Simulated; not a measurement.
# YB2: energies, forces and stress near the listed structure

How do energy, forces, pressure and gap of YB2 change under further strains and shifts, swapped elements, distortions that keep the symmetry, other functionals? Each case is one self-consistent run.

Computed with an electronic-structure code (DFT PBE, scalar-relativistic, plane waves, PAW, unless a step's input says otherwise).

1 further run of the same task is left out (set aside as unsound or not needed).

## (1) The starting structure

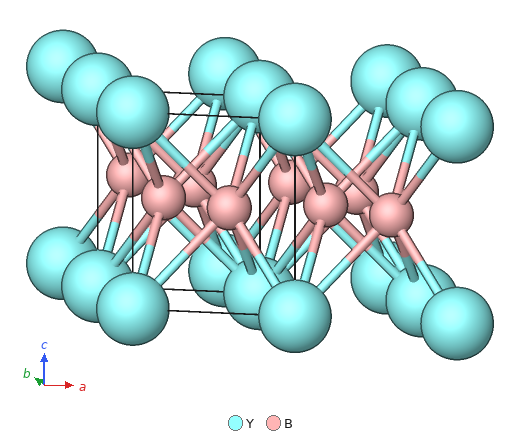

Start, viewed slightly off an axis; yttrium teal, boron pink. 2×2×1 cells are drawn. Atoms on the faces are drawn again on the opposite ones.

Structure file:

```
CELL_PARAMETERS angstrom
3.30420 0.00000 0.00000
-1.65210 2.86152 0.00000
0.00000 0.00000 3.84650
ATOMIC_POSITIONS crystal
Y 0.00000 0.00000 0.00000
B 0.33333 0.66667 0.50000
B 0.66667 0.33333 0.50000
```

The structure comes from the Crystallography Open Database.

## (2) Another functional, on a distorted cell: LDA

What differs from the listed cell: strain xx, yy, zz, yz, xz, xy = -2.3, -2.3, -2.3, +0.0, +0.0, +0.0 %.

The input, input.yaml:

```yaml
crystal:
  lattice:
    - [3.2293263459, 0.0, 0.0]
    - [-1.614663173, 2.7966786527, 0.0]
    - [0.0, 0.0, 3.75933831]
  atoms:
    - { symbol: "Y", position: [0.0, 0.0, 0.0] }
    - { symbol: B, position: [0.3333333333, 0.6666666667, 0.5] }
    - { symbol: B, position: [0.6666666667, 0.3333333333, 0.5] }
basis:
  ecutwfc: 420
kpoints:
  mp_grid: { grid: [15, 15, 12] }
hamiltonian:
  xc: lda
scf:
  occupations: { method: gaussian, width: 0.1 }
output:
  forces: true
  stress: true
  eigenvalues: true
```

What it wrote, cut to the lines that bear on the results:

```text
Warning: RAYON_NUM_THREADS=1 ignored (pool sized by the plan → 1); use --threads N
[...]
Pseudopotentials: kind: paw
Pseudopotential: Y, paw, valence charge 11, recommended cutoff 420 eV (normal), Y.paw
Pseudopotential: B, paw, valence charge 3, recommended cutoff 420 eV (normal), B.paw
Functional definition: SPW92
[...]
Crystal: 3 atoms, lattice volume = 33.952 Å³
Basis set: ecut = 420 eV, 685 PW (Γ)
Bands: 13, of which v1, the nominal top of the filled ones, is band 9 counted from 1 (8 counted from 0)
Symmetry: 24 space group operations
Space group: P6/mmm (ITA 191), of the structure as read, at distance tolerance 3.2e-5 Å
k-points: 189 of 2700
[...]
SCF iter   1: F=—  HF=-4047.008819 eV  |F-HF|=—  |Δ(HF+E_count)|=         —  Δρ=5.23e-3  dr2=2.69e-3  ethr=1.77e-3  ⟨swp⟩=5.0  Hψ=12848  notcnv=0
[...]
SCF iter   7: F=-4047.008005 eV  HF=-4047.008005 eV  |F-HF|=2.68e-9  |Δ(HF+E_count)|=   5.65e-8  Δρ=3.32e-6  dr2=3.21e-9  ethr=5.88e-10  ⟨swp⟩=4.9  Hψ=7967  notcnv=0
[...]
SCF converged after 7 iterations
Free energy (F): -4047.008005 eV
[...]
E sigma→0 (E₀):  -4047.005491 eV
Entropy (-TS):   -0.005028 eV (-1.676 meV/atom)
Fermi energy:    12.575610 eV
[...]
--- Forces (eV/Å), atoms counted from 1 ---
  atom   1  Y      0.00000000     0.00000000     0.00000000
  atom   2  B     -0.00000000     0.00000000     0.00000000
  atom   3  B      0.00000000    -0.00000000     0.00000000
[...]
--- Stress (GPa, compression-positive) ---
        3.463305       0.000000       0.000000
       -0.000000       3.463305       0.000000
        0.000000       0.000000       5.412806
  P = ⅓ Tr σ = 4.1131 GPa (41.131 kbar)
--- Band table (eV; the first three rows and the last of 189) ---
  k-point 0: bands = ["-28.1009", "-8.3407", "-7.6809", "-7.6809", "1.8741", "11.5727", "11.8778", "11.8778", "11.9458", "18.3357", "18.3357", "18.4765", "18.7387"]
[...]
```

It took 3.2 s on 1 thread of an x86-64 CPU, shared host; peak memory 0.41 GiB.

## (3) Another functional, on a distorted cell: LDA

Against the listed cell: strain xx, yy, zz, yz, xz, xy = +4.3, +4.3, +4.3, +0.0, +0.0, +0.0 %.

Changes to input.yaml since step 2:

```diff
@@ -2,5 +2,5 @@
   lattice:
-    - [3.2293263459, 0.0, 0.0]
-    - [-1.614663173, 2.7966786527, 0.0]
-    - [0.0, 0.0, 3.75933831]
+    - [3.4455862036, 0.0, 0.0]
+    - [-1.7227931018, 2.9839651833, 0.0]
+    - [0.0, 0.0, 4.011091735]
   atoms:
```

What it wrote, cut to the lines that bear on the results:

```text
Warning: RAYON_NUM_THREADS=1 ignored (pool sized by the plan → 1); use --threads N
[...]
[... 4 set-up lines as earlier in the session ...]
[...]
Crystal: 3 atoms, lattice volume = 41.240 Å³
Basis set: ecut = 420 eV, 805 PW (Γ)
Bands: 13, of which v1, the nominal top of the filled ones, is band 9 counted from 1 (8 counted from 0)
[... 1 set-up line as earlier in the session ...]
Space group: P6/mmm (ITA 191), of the structure as read, at distance tolerance 3.5e-5 Å
k-points: 189 of 2700
[...]
SCF iter   1: F=—  HF=-4046.489781 eV  |F-HF|=—  |Δ(HF+E_count)|=         —  Δρ=5.01e-3  dr2=5.47e-3  ethr=1.77e-3  ⟨swp⟩=4.6  Hψ=11941  notcnv=0
[...]
the search or the solves at the SCF's close seem to have found levels that the self-consistency loop had missed (the run counts 1). By its estimate they hold under 1e-12 electrons; where the run keeps them, the occupations were computed again with them
[...]
SCF converged after 7 iterations
Free energy (F): -4046.488799 eV
[...]
E sigma→0 (E₀):  -4046.485934 eV
Entropy (-TS):   -0.005731 eV (-1.910 meV/atom)
Fermi energy:    10.154434 eV
[...]
--- Forces (eV/Å), atoms counted from 1 ---
  atom   1  Y      0.00000000    -0.00000000     0.00000000
  atom   2  B      0.00000000    -0.00000000     0.00000000
  atom   3  B      0.00000000     0.00000000     0.00000000
[...]
--- Stress (GPa, compression-positive) ---
      -23.122322       0.000000       0.000000
       -0.000000     -23.122322       0.000000
        0.000000       0.000000     -21.250016
  P = ⅓ Tr σ = -22.4982 GPa (-224.982 kbar)
--- Band table (eV; the first three rows and the last of 189) ---
  k-point 0: bands = ["-31.3216", "-11.4310", "-11.0808", "-11.0808", "0.0927", "8.8689", "9.5051", "9.5051", "9.5426", "14.4868", "14.8811", "14.8811", "15.2123"]
[...]
```

Run time: 4.5 s. Hardware: 1 thread of an x86-64 CPU, shared host; peak memory 0.43 GiB.

## (4) A change within a subgroup

The change: strain xx, yy, zz, yz, xz, xy = +5.5, +0.2, -1.1, +0.0, +0.0, -1.6 %; atoms moved by 0.10 Å root mean square, at most 0.12 Å.

The input, input.yaml:

```yaml
crystal:
  lattice:
    - [3.4870539074, -0.053891494, 0.0]
    - [-1.7901983566, 2.8937602723, 0.0]
    - [0.0, 0.0, 3.803534595]
  atoms:
    - { symbol: "Y", position: [0.0, 0.0, 0.0] }
    - { symbol: B, position: [0.2918331713, 0.6549837706, 0.5] }
    - { symbol: B, position: [0.7081668287, 0.3450162294, 0.5] }
basis:
  ecutwfc: 420
kpoints:
  mp_grid: { grid: [12, 12, 10] }
hamiltonian:
  xc: pbe
scf:
  occupations: { method: gaussian, width: 0.1 }
output:
  forces: true
  stress: true
  eigenvalues: true
```

What it wrote, cut to the lines that bear on the results:

```text
Warning: RAYON_NUM_THREADS=1 ignored (pool sized by the plan → 1); use --threads N
[...]
[... 3 set-up lines as earlier in the session ...]
Functional definition: PBE
[...]
Crystal: 3 atoms, lattice volume = 38.013 Å³
Basis set: ecut = 420 eV, 747 PW (Γ), exchange–correlation on 48×48×54 points (8 copies of the dense FFT grid, shifted against one another)
Bands: 13, of which v1, the nominal top of the filled ones, is band 9 counted from 1 (8 counted from 0)
Symmetry: 4 space group operations
Space group: P2/m (ITA 10), of the structure as read, at distance tolerance 3.4e-5 Å
k-points: 444 of 1440
[...]
SCF iter   1: F=—  HF=-4161.911005 eV  |F-HF|=—  |Δ(HF+E_count)|=         —  Δρ=1.86e-3  dr2=1.09e-3  ethr=1.77e-3  ⟨swp⟩=4.8  Hψ=28704  notcnv=0
[...]
SCF iter   6: F=-4161.911650 eV  HF=-4161.911650 eV  |F-HF|=4.49e-8  |Δ(HF+E_count)|=   5.19e-7  Δρ=1.10e-5  dr2=5.84e-8  ethr=5.88e-10  ⟨swp⟩=5.7  Hψ=26573  notcnv=0
[...]
SCF converged after 6 iterations
Free energy (F): -4161.911650 eV
[...]
E sigma→0 (E₀):  -4161.908812 eV
Entropy (-TS):   -0.005676 eV (-1.892 meV/atom)
Fermi energy:    11.469933 eV
[...]
--- Forces (eV/Å), atoms counted from 1 ---
  atom   1  Y      0.00000000     0.00000000     0.00000000
  atom   2  B      1.46069978     1.31801867     0.00000000
  atom   3  B     -1.46069978    -1.31801867     0.00000000
[...]
--- Stress (GPa, compression-positive) ---
      -12.432093      -0.744767       0.000000
       -0.744768      -0.287904       0.000000
        0.000000       0.000000       1.362891
  P = ⅓ Tr σ = -3.7857 GPa (-37.857 kbar)
--- Band table (eV; the first three rows and the last of 444) ---
  k-point 0: bands = ["-29.7845", "-9.8947", "-9.5269", "-9.4599", "0.8475", "9.5602", "10.2683", "11.0097", "11.3394", "14.5713", "16.2527", "16.4731", "16.6444"]
[...]
```

Run time: 7.9 s. Hardware: 1 thread of an x86-64 CPU, shared host; peak memory 0.53 GiB.

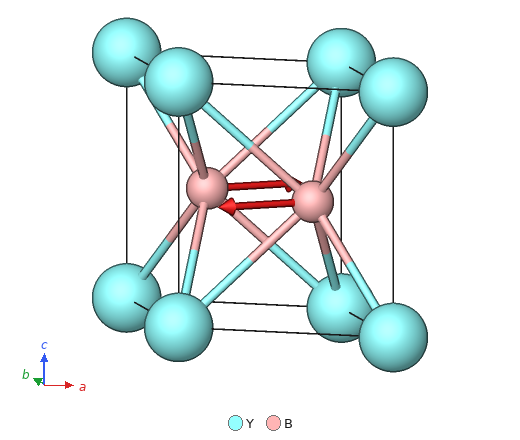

The distorted cell with the forces as red arrows; the longest stands for 1.97 eV/Å.

## (5) One element swapped, cell strained: Y → Sc, first probe

The change: Sc takes all sites of Y, and lengths are scaled by 0.966 as a first guess of the size; strain xx, yy, zz, yz, xz, xy = -0.5, -0.5, -0.5, +0.0, +0.0, +0.0 %.

The input, input.yaml:

```yaml
crystal:
  lattice:
    - [3.1790098481, 0.0, 0.0]
    - [-1.5895049241, 2.7531032874, 0.0]
    - [0.0, 0.0, 3.7007636361]
  atoms:
    - { symbol: Sc, position: [0.0, 0.0, 0.0] }
    - { symbol: B, position: [0.3333333333, 0.6666666667, 0.5] }
    - { symbol: B, position: [0.6666666667, 0.3333333333, 0.5] }
basis:
  ecutwfc: 420
kpoints:
  mp_grid: { grid: [6, 6, 6] }
hamiltonian:
  xc: pbe
scf:
  occupations: { method: gaussian, width: 0.1 }
output:
  forces: true
  stress: true
  eigenvalues: true
```

What it wrote, cut to the lines that bear on the results:

```text
[...]
SCF converged after 6 iterations
Free energy (F): -2450.061389 eV
[...]
E sigma→0 (E₀):  -2450.055496 eV
Entropy (-TS):   -0.011787 eV (-3.929 meV/atom)
Fermi energy:    11.138972 eV
[...]
--- Forces (eV/Å), atoms counted from 1 ---
  atom   1  Sc    -0.00000000    -0.00000000     0.00000000
  atom   2  B     -0.00000000     0.00000000     0.00000000
  atom   3  B      0.00000000    -0.00000000     0.00000000
[...]
--- Stress (GPa, compression-positive) ---
       -8.903390       0.000000       0.000000
        0.000000      -8.903390       0.000000
        0.000000       0.000000     -16.112116
  P = ⅓ Tr σ = -11.3063 GPa (-113.063 kbar)
--- Band table (eV; the first three rows and the last of 28) ---
  k-point 0: bands = ["-37.4401", "-16.1286", "-15.8668", "-15.8668", "-0.1996", "9.2069", "10.5309", "10.5309", "10.6201", "14.9551", "14.9551", "15.4015", "15.4015"]
[...]
```

Run time: 0.75 s. Hardware: 1 thread of an x86-64 CPU, shared host; peak memory 0.34 GiB.

## (6) One element swapped, cell strained: Y → Sc

Changes to input.yaml since step 5:

```diff
@@ -12,3 +12,3 @@
 kpoints:
-  mp_grid: { grid: [6, 6, 6] }
+  mp_grid: { grid: [15, 15, 12] }
 hamiltonian:
```

What it wrote, cut to the lines that bear on the results:

```text
Warning: RAYON_NUM_THREADS=1 ignored (pool sized by the plan → 1); use --threads N
[...]
[... 1 set-up line as earlier in the session ...]
Pseudopotential: Sc, paw, valence charge 11, recommended cutoff 420 eV (normal), Sc.paw
[... 2 set-up lines as earlier in the session ...]
[...]
Crystal: 3 atoms, lattice volume = 32.390 Å³
Basis set: ecut = 420 eV, 637 PW (Γ), exchange–correlation on 48×48×50 points (8 copies of the dense FFT grid, shifted against one another)
Bands: 13, of which v1, the nominal top of the filled ones, is band 9 counted from 1 (8 counted from 0)
[... 2 set-up lines as earlier in the session ...]
k-points: 189 of 2700
[...]
SCF iter   1: F=—  HF=-2450.063703 eV  |F-HF|=—  |Δ(HF+E_count)|=         —  Δρ=2.24e-3  dr2=3.66e-3  ethr=1.77e-3  ⟨swp⟩=4.3  Hψ=12067  notcnv=0
[...]
SCF iter   6: F=-2450.062495 eV  HF=-2450.062495 eV  |F-HF|=9.46e-11  |Δ(HF+E_count)|=   2.86e-9  Δρ=6.37e-7  dr2=3.67e-11  ethr=4.03e-11  ⟨swp⟩=1.8  Hψ=7902  notcnv=0
[...]
SCF converged after 6 iterations
Free energy (F): -2450.062495 eV
[...]
E sigma→0 (E₀):  -2450.059742 eV
Entropy (-TS):   -0.005506 eV (-1.835 meV/atom)
Fermi energy:    11.187314 eV
[...]
--- Forces (eV/Å), atoms counted from 1 ---
  atom   1  Sc    -0.00000000     0.00000000     0.00000000
  atom   2  B     -0.00000000    -0.00000000     0.00000000
  atom   3  B      0.00000000     0.00000000     0.00000000
[...]
--- Stress (GPa, compression-positive) ---
       -8.235201       0.000000       0.000000
        0.000000      -8.235201       0.000000
        0.000000       0.000000     -17.023599
  P = ⅓ Tr σ = -11.1647 GPa (-111.647 kbar)
--- Band table (eV; the first three rows and the last of 189) ---
  k-point 0: bands = ["-37.4768", "-16.1719", "-15.8977", "-15.8977", "-0.1821", "9.2215", "10.5458", "10.5458", "10.6045", "14.9235", "14.9235", "15.3948", "15.3948"]
[...]
```

Wall time 3 s (1 thread of an x86-64 CPU, shared host); peak memory 0.42 GiB.

## (7) A distortion that keeps the symmetry

Against the listed cell: strain xx, yy, zz, yz, xz, xy = +0.8, +0.8, -8.2, +0.0, +0.0, +0.0 %.

The input, input.yaml:

```yaml
crystal:
  lattice:
    - [3.3320539085, 0.0, 0.0]
    - [-1.6660269543, 2.8856433316, 0.0]
    - [0.0, 0.0, 3.532740995]
  atoms:
    - { symbol: "Y", position: [0.0, 0.0, 0.0] }
    - { symbol: B, position: [0.3333333333, 0.6666666667, 0.5] }
    - { symbol: B, position: [0.6666666667, 0.3333333333, 0.5] }
basis:
  ecutwfc: 420
kpoints:
  mp_grid: { grid: [15, 15, 12] }
hamiltonian:
  xc: pbe
scf:
  occupations: { method: gaussian, width: 0.1 }
output:
  forces: true
  stress: true
  eigenvalues: true
```

What it wrote, cut to the lines that bear on the results:

```text
Warning: RAYON_NUM_THREADS=1 ignored (pool sized by the plan → 1); use --threads N
[...]
[... 4 set-up lines as earlier in the session ...]
[...]
Crystal: 3 atoms, lattice volume = 33.968 Å³
Basis set: ecut = 420 eV, 647 PW (Γ), exchange–correlation on 48×48×48 points (8 copies of the dense FFT grid, shifted against one another)
Bands: 13, of which v1, the nominal top of the filled ones, is band 9 counted from 1 (8 counted from 0)
[... 2 set-up lines as earlier in the session ...]
k-points: 189 of 2700
[...]
SCF iter   1: F=—  HF=-4161.948643 eV  |F-HF|=—  |Δ(HF+E_count)|=         —  Δρ=2.25e-3  dr2=1.90e-3  ethr=1.77e-3  ⟨swp⟩=4.9  Hψ=12758  notcnv=0
[...]
SCF iter   6: F=-4161.948481 eV  HF=-4161.948482 eV  |F-HF|=5.66e-8  |Δ(HF+E_count)|=   2.13e-7  Δρ=1.55e-5  dr2=7.58e-8  ethr=5.88e-10  ⟨swp⟩=5.6  Hψ=10583  notcnv=0
[...]
SCF converged after 6 iterations
Free energy (F): -4161.948481 eV
[...]
E sigma→0 (E₀):  -4161.946378 eV
Entropy (-TS):   -0.004206 eV (-1.402 meV/atom)
Fermi energy:    12.827813 eV
[...]
--- Forces (eV/Å), atoms counted from 1 ---
  atom   1  Y     -0.00000000    -0.00000000     0.00000000
  atom   2  B      0.00000000    -0.00000000    -0.00000000
  atom   3  B      0.00000000     0.00000000     0.00000000
[...]
--- Stress (GPa, compression-positive) ---
        3.710804      -0.000000      -0.000000
        0.000000       3.710804       0.000000
       -0.000000       0.000000      31.641554
  P = ⅓ Tr σ = 13.0211 GPa (130.211 kbar)
--- Band table (eV; the first three rows and the last of 189) ---
  k-point 0: bands = ["-27.7383", "-7.8989", "-7.4264", "-7.4264", "2.0851", "11.5163", "11.5163", "12.4006", "12.5889", "17.3123", "18.6718", "18.6718", "19.0107"]
[...]
```

It took 2.8 s on 1 thread of an x86-64 CPU, shared host; peak memory 0.41 GiB.

## (8) A distortion that keeps the symmetry

The change: strain xx, yy, zz, yz, xz, xy = +1.4, +1.4, -0.1, +0.0, +0.0, +0.0 %.

Changes to input.yaml since step 7:

```diff
@@ -2,5 +2,5 @@
   lattice:
-    - [3.3320539085, 0.0, 0.0]
-    - [-1.6660269543, 2.8856433316, 0.0]
-    - [0.0, 0.0, 3.532740995]
+    - [3.3508878457, 0.0, 0.0]
+    - [-1.6754439229, 2.9019539997, 0.0]
+    - [0.0, 0.0, 3.843153545]
   atoms:
```

What it wrote, cut to the lines that bear on the results:

```text
Warning: RAYON_NUM_THREADS=1 ignored (pool sized by the plan → 1); use --threads N
[...]
[... 4 set-up lines as earlier in the session ...]
[...]
Crystal: 3 atoms, lattice volume = 37.371 Å³
Basis set: ecut = 420 eV, 745 PW (Γ), exchange–correlation on 48×48×54 points (8 copies of the dense FFT grid, shifted against one another)
Bands: 13, of which v1, the nominal top of the filled ones, is band 9 counted from 1 (8 counted from 0)
[... 1 set-up line as earlier in the session ...]
Space group: P6/mmm (ITA 191), of the structure as read, at distance tolerance 3.3e-5 Å
k-points: 189 of 2700
[...]
SCF iter   1: F=—  HF=-4162.210419 eV  |F-HF|=—  |Δ(HF+E_count)|=         —  Δρ=1.88e-3  dr2=1.92e-3  ethr=1.77e-3  ⟨swp⟩=4.8  Hψ=12362  notcnv=0
[...]
SCF iter   6: F=-4162.210497 eV  HF=-4162.210497 eV  |F-HF|=1.81e-8  |Δ(HF+E_count)|=   1.14e-7  Δρ=7.40e-6  dr2=2.24e-8  ethr=5.88e-10  ⟨swp⟩=5.4  Hψ=9976  notcnv=0
[...]
SCF converged after 6 iterations
Free energy (F): -4162.210497 eV
[...]
E sigma→0 (E₀):  -4162.208193 eV
Entropy (-TS):   -0.004607 eV (-1.536 meV/atom)
Fermi energy:    11.611212 eV
[...]
--- Forces (eV/Å), atoms counted from 1 ---
  atom   1  Y     -0.00000000     0.00000000     0.00000000
  atom   2  B      0.00000000     0.00000000    -0.00000000
  atom   3  B     -0.00000000    -0.00000000     0.00000000
[...]
--- Stress (GPa, compression-positive) ---
       -6.323972       0.000000      -0.000000
        0.000000      -6.323972       0.000000
       -0.000000       0.000000      -1.079032
  P = ⅓ Tr σ = -4.5757 GPa (-45.757 kbar)
--- Band table (eV; the first three rows and the last of 189) ---
  k-point 0: bands = ["-29.5543", "-9.6742", "-9.2233", "-9.2233", "1.0735", "10.4691", "10.8313", "10.8313", "11.0990", "16.3855", "16.9963", "16.9963", "17.2286"]
[...]
```

Wall time 3.3 s (1 thread of an x86-64 CPU, shared host); peak memory 0.42 GiB.

## (9) A change within the space group

The change: strain xx, yy, zz, yz, xz, xy = -0.5, -0.5, +2.5, +0.0, +0.0, +0.0 %.

Changes to input.yaml since step 8:

```diff
@@ -2,5 +2,5 @@
   lattice:
-    - [3.3508878457, 0.0, 0.0]
-    - [-1.6754439229, 2.9019539997, 0.0]
-    - [0.0, 0.0, 3.843153545]
+    - [3.2877445932, 0.0, 0.0]
+    - [-1.6438722966, 2.8472703389, 0.0]
+    - [0.0, 0.0, 3.94273943]
   atoms:
```

What it wrote, cut to the lines that bear on the results:

```text
Warning: RAYON_NUM_THREADS=1 ignored (pool sized by the plan → 1); use --threads N
[...]
[... 4 set-up lines as earlier in the session ...]
[...]
Crystal: 3 atoms, lattice volume = 36.908 Å³
Basis set: ecut = 420 eV, 733 PW (Γ), exchange–correlation on 48×48×54 points (8 copies of the dense FFT grid, shifted against one another)
Bands: 13, of which v1, the nominal top of the filled ones, is band 9 counted from 1 (8 counted from 0)
[... 2 set-up lines as earlier in the session ...]
k-points: 189 of 2700
[...]
SCF iter   1: F=—  HF=-4162.219658 eV  |F-HF|=—  |Δ(HF+E_count)|=         —  Δρ=1.87e-3  dr2=2.18e-3  ethr=1.77e-3  ⟨swp⟩=4.9  Hψ=12351  notcnv=0
[...]
the search or the solves at the SCF's close seem to have found levels that the self-consistency loop had missed (the run counts 1). By its estimate they hold under 1e-12 electrons; where the run keeps them, the occupations were computed again with them
[...]
SCF converged after 7 iterations
Free energy (F): -4162.219680 eV
[...]
E sigma→0 (E₀):  -4162.217099 eV
Entropy (-TS):   -0.005162 eV (-1.721 meV/atom)
Fermi energy:    11.762205 eV
[...]
--- Forces (eV/Å), atoms counted from 1 ---
  atom   1  Y      0.00000000     0.00000000     0.00000000
  atom   2  B      0.00000000    -0.00000000     0.00000000
  atom   3  B      0.00000000     0.00000000     0.00000000
[...]
--- Stress (GPa, compression-positive) ---
       -0.780322      -0.000000       0.000000
        0.000000      -0.780322       0.000000
        0.000000       0.000000      -6.403289
  P = ⅓ Tr σ = -2.6546 GPa (-26.546 kbar)
--- Band table (eV; the first three rows and the last of 189) ---
  k-point 0: bands = ["-29.4506", "-9.5706", "-9.0521", "-9.0521", "1.1492", "10.3747", "11.0495", "11.2578", "11.2578", "16.8809", "16.8809", "17.2495", "17.4986"]
[...]
```

It took 4.4 s on 1 thread of an x86-64 CPU, shared host; peak memory 0.43 GiB.

## (10) Summary of results

| step | case | energy (meV/atom) | pressure (GPa) | largest force (eV/Å) | gap on the mesh (eV) |
| --- | --- | --- | --- | --- | --- |
| 2 | another functional, on a distorted cell: LDA | n/a | 4.1 | 0.00 | 0.00 |
| 3 | another functional, on a distorted cell: LDA | n/a | -22.5 | 0.00 | 0.00 |
| 4 | a change within a subgroup | +0.0 | -3.8 | 1.97 | 0.00 |
| 6 | one element swapped, cell strained: Y → Sc | n/a | -11.2 | 0.00 | 0.00 |
| 7 | a distortion that keeps the symmetry | -12.5* | 13.0 | 0.00 | 0.00 |
| 8 | a distortion that keeps the symmetry | -99.8* | -4.6 | 0.00 | 0.00 |
| 9 | a change within the space group | -102.8* | -2.7 | 0.00 | 0.00 |

Energies are counted from step 4, with the smearing taken to zero; a star marks another k mesh, which can shift energies by itself, so starred rows don't rank against the others. Other atoms or functionals have another zero of energy (n/a). A gap of 0.00 means none on the mesh at this level.

What this shows: Among the distorted cells of the listed formula and level the largest force, 1.97 eV/Å, comes in step 4, shared by 2 atoms. The distorted cells of the listed formula and level show no gap on the mesh.
